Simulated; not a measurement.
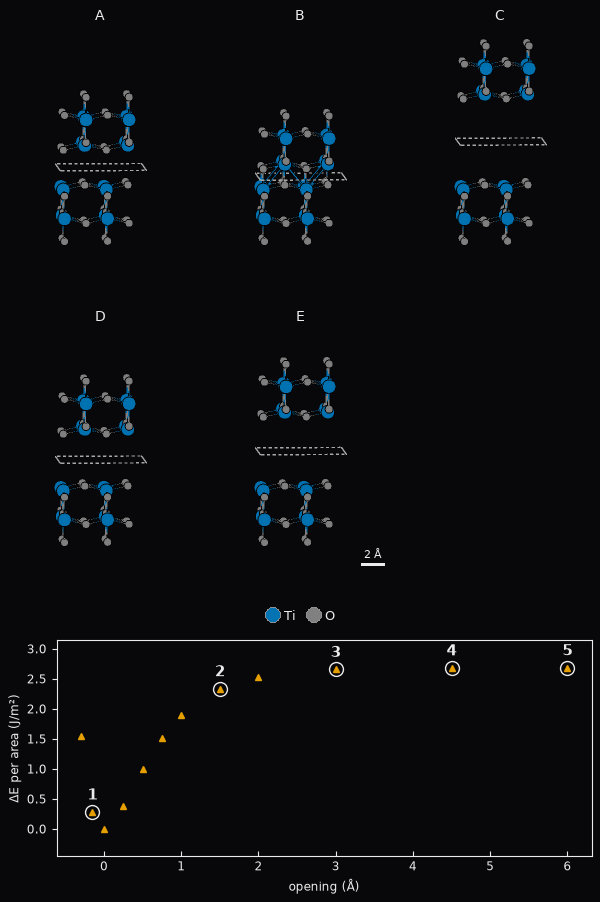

A scan of solid TiO2 (I4_1/amd): the crystal is pulled apart rigidly along the normal of the (0 0 1) plane of the conventional cell, at a cut between a plane of O below and one of O above, 1.58 Å apart. One cut stands in each cell, which starts 9.6 Å high; nothing is relaxed, and the dashed outline marks the cut. The frames are shuffled; the numbered points of the plot belong to them. Style: ball-and-stick. Shown: the layers on both sides of the cut, from the side, nearly along the cut plane.

Computed with DFT r2SCAN, scalar-relativistic, plane waves, PAW. Set-up: plane-wave cutoff 500 eV; k-point mesh 6 × 6 × 3; occupations gaussian; smearing width 0.05 eV; no spin polarisation. Energies (free energies at the smearing named) are counted from the relaxed crystal.

Which frame belongs to which numbered point?

Answer. Point 1 is frame B (the opening −0.15 Å, 0.285 J/m²); 2 is frame A (the opening 1.50 Å, 2.338 J/m²); 3 is frame D (the opening 3.00 Å, 2.658 J/m²); 4 is frame E (the opening 4.50 Å, 2.685 J/m²); 5 is frame C (the opening 6.00 Å, 2.687 J/m²). At the widest opening, 6.00 Å, the energy has risen by 2.687 J/m², where the curve has levelled off: this is the ideal work of separation, the sum of the two unrelaxed surface energies of a slab 9.6 Å thick. The steepest rise lies between 0.25 Å and 0.50 Å, with a mean traction of about 25 GPa. Pressing the cut together by 0.30 Å costs 1.545 J/m².

Timing: 12 of the runs behind this (r2SCAN single point; inputs of 12 atoms) needed 7.4 to 16 s of wall time each (median 11 s), on 2 threads of Intel Xeon 6975P-C (Granite Rapids). Launch command: `dft run input.yaml --threads 2 --pin off --max-ram 5120MiB --backend cpu --events-out ev --progress --plain --runs-dir out`. The hosts were shared with other jobs. The program was a development build.
